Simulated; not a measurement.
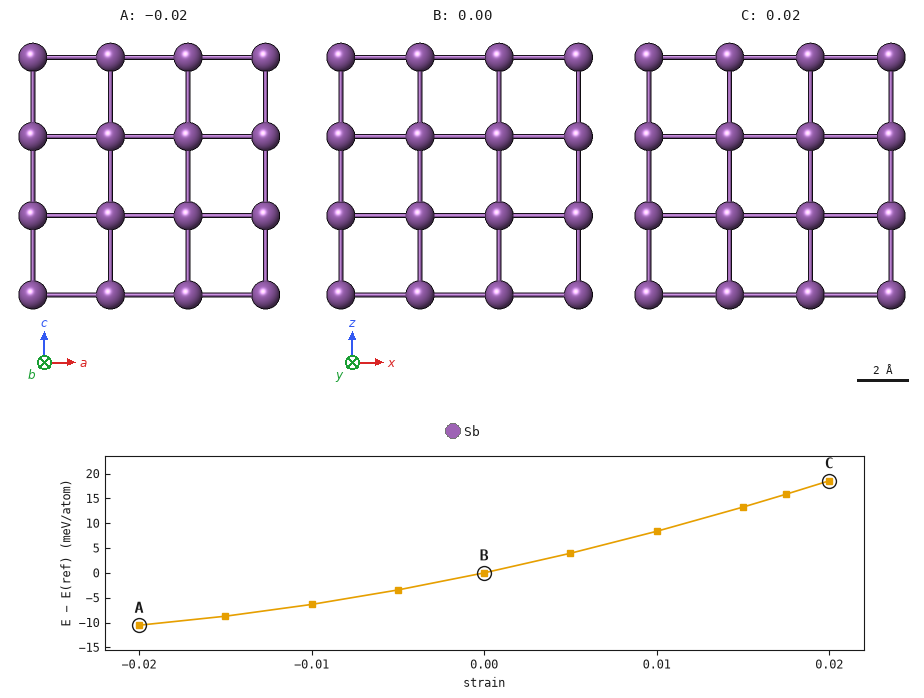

A scan of crystalline Sb (Pm-3m): the cell is strained along x alone, with the atoms kept at their fractional coordinates. x, y and z are the Cartesian axes of the input. The lettered frames are marked on the plot. The picture is a ball-and-stick view of the cell of the calculation, repeated 3 × 3 × 3 with one cell outlined, seen along the b axis.

The calculation used DFT r2SCAN, scalar-relativistic, plane waves, PAW. Set-up: plane-wave cutoff 500 eV; k-point mesh 16 × 16 × 16; occupations gaussian; smearing width 0.15 eV; no spin polarisation. Energies (free energies at the smearing named) are counted from the cell as listed in its source, which wasn't relaxed.

Read off the main features of the energy profile.

Answer. Of the computed points the lowest is at the strain −0.02, −10.5 meV/atom. The energy is still falling at the end of the range, so the minimum along this coordinate lies there or beyond. The end points stand at −10.5 meV/atom (−0.02) and 18.5 meV/atom (0.02). The unrelaxed reference is under a pressure of −3.8 GPa, which tilts the curve. The distortion takes the space group from Pm-3m to P4/mmm. At the strain −0.02 the cell of the drawing goes a 3.160 → 3.097 Å.

The computed points:

| strain | E − E(ref) (meV/atom) |
| --- | --- |
| −0.0200 | −10.5 |
| −0.0150 | −8.7 |
| −0.0100 | −6.4 |
| −0.0050 | −3.4 |
| 0.0000 | 0.0 |
| 0.0050 | 3.9 |
| 0.0100 | 8.4 |
| 0.0150 | 13.2 |
| 0.0175 | 15.8 |
| 0.0200 | 18.5 |

Cost: 10 of the runs behind this (r2SCAN single point) took 7.8 to 20 s of wall time each (median 13 s), on one thread of Arm Neoverse V1 or virtual AMD Turin (Zen 5). Launch command: `dft run input.yaml --threads 1 --pin off --max-ram 2560MiB --backend cpu --events-out ev --progress --plain --runs-dir out`. The hosts were shared, and the program was a development build.
